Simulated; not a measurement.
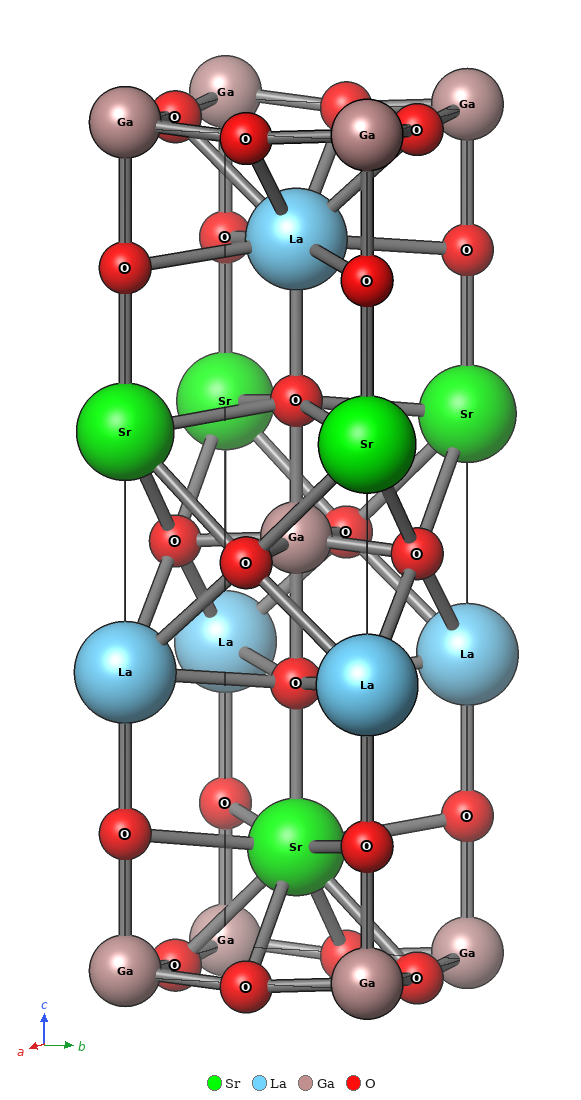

An orthographic ball-and-stick view of the structure, slightly off an axis. Lines trace the edges of the conventional unit cell.

SrLaGaO4, space group I4mm (No. 107), a = 3.849 Å, b = 3.849 Å, c = 12.573 Å, α = 90.00°, β = 90.00°, γ = 90.00°. It derives from a structure listed in the Materials Project. Earlier steps of the study, as a rule a relaxation of our own, may have changed the cell and positions, so they can lie some per cent off the listed ones. It was the input of a calculation with the program.

This one geometry was computed with an electronic-structure code (DFT, plane waves, PAW) at five levels of theory: HSE06, PBE0, PBE with spin-orbit coupling, PBE and r2SCAN. It was relaxed beforehand with r2SCAN.

Q: Which level gives the highest pressure at this volume, and what does that say about its equilibrium volume?

A: Highest: PBE with spin-orbit coupling (3.8 GPa) and PBE (3.8 GPa), which points to the largest equilibrium volume. Lowest, with the smallest volume: HSE06 (-0.9 GPa) and PBE0 (-0.9 GPa). Levels within 0.5 GPa of each other can't be told apart.

Q: How does the band gap change with the level of theory?

A: PBE with spin-orbit coupling: a gap of 3.28 eV, indirect; PBE: a gap of 3.30 eV, indirect; r2SCAN: a gap of 3.75 eV, indirect; HSE06: a gap of 4.78 eV, indirect; PBE0: a gap of 5.52 eV, indirect.

Q: Collect the results in a table.

A:
| level | cutoff (eV) | k-mesh of the run's cell | gap (eV) | pressure (GPa) |
| --- | --- | --- | --- | --- |
| HSE06 | 420 | 6×6×6 | 4.78 | -0.9 |
| PBE0 | 420 | 6×6×6 | 5.52 | -0.9 |
| PBE with spin-orbit coupling | 420 | 10×10×10 | 3.28 | 3.8 |
| PBE | 420 | 10×10×10 | 3.30 | 3.8 |
| r2SCAN | 500 | 10×10×10 | 3.75 | 0.0 |

Gaps are taken on the k-mesh or band path of each run.

Timing: 5 timed runs behind this (inputs of 7 atoms) took 17 s to 5 min of wall time each (median 86 s), on 4 threads of Arm Neoverse V2. Among them: PBE band structure, 17 s; r2SCAN single point, 23 s; PBE0 single point, 4.8 min; HSE06 single point, 5 min. Launch command: `dft run input.yaml --threads 4 --pin off --max-ram 5529MiB --backend cpu --events-out ev --progress --plain --runs-dir out`. This isn't a like-for-like benchmark. The hosts were shared, so the times are rough. The program was a development build.
